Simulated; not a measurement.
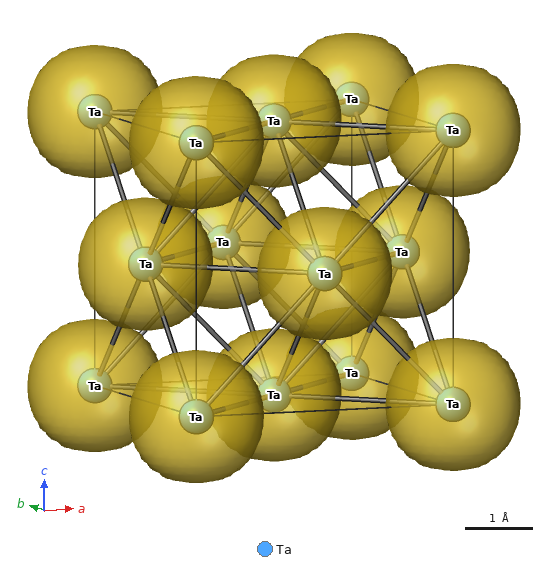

Ta. Isosurface of the valence charge density (pseudo) at 0.6 e/Å³ (yellow), seen slightly off an axis. Sticks mark near contacts.

Space group Fm-3m; computed without spin polarisation.

The calculation used DFT, LDA, PAW with the program's default frozen-core files, scalar-relativistic.

> Which contacts does the surface bridge?

At this value the density breaks into separate islands; it holds about 70 % of the electrons treated as valence (semicore included). It bridges none of the near contacts. It is pinched off along the shortest Ta–Ta (2.93 Å) contacts. On the grid the lowest density along these lines, outside the cores, is 0.29 e/Å³ (Ta–Ta, 2.93 Å).

> Metal or insulator at this level of theory?

It has no gap at the Fermi level at this level of theory.

Cost: the run behind this took 5.3 s of wall time on one thread of Arm Neoverse V1. The host was shared with other jobs. The program was a development build.
